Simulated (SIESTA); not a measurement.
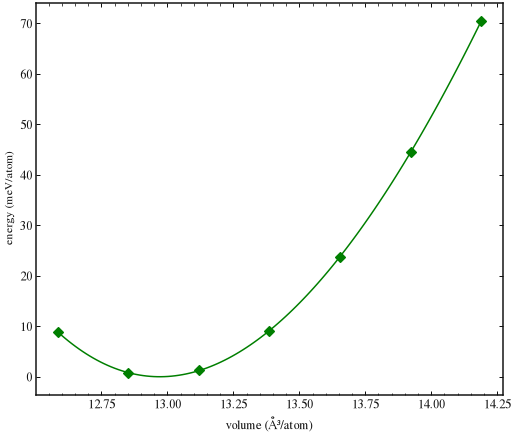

Energy against volume for AlRu, space group Pm-3m (No. 221).

A third-order Birch–Murnaghan fit gives V0 = 12.97 Å³/atom, B0 = 233 GPa and B′ = 4.6. The energy is 8.93 meV/atom at volume 12.58 Å³/atom and 70.54 meV/atom at 14.19 Å³/atom; the lowest computed point is at volume 12.85 Å³/atom (0.79 meV/atom).

Calculation (SIESTA 5.4.2): DFT in numerical atomic orbitals with pseudopotentials, no spin polarisation; energies at scaled volumes of the given cell, shape and fractions fixed, counted from the fit's minimum, third-order Birch-Murnaghan fit. Level: LDA.

k mesh 9×9×9; occupations Fermi–Dirac; smearing width 0.05 eV; potentials PseudoDojo 0.4 standard, converted to PSML, two zetas on semicore shells; program settings basis DZP, mesh cutoff 800 Ry.

Cell as given: a = 2.992 Å, b = 2.992 Å, c = 2.992 Å, α = 90.00°, β = 90.00°, γ = 90.00°; 2 atoms.

Note: mulliken charges mean little with such far-reaching orbitals.

Time and hardware: a run of the LDA equation of state behind this (2 atoms in its input) took 15 min (wall time) on one thread of Arm Neoverse V2. The host was shared, so the time is rough.
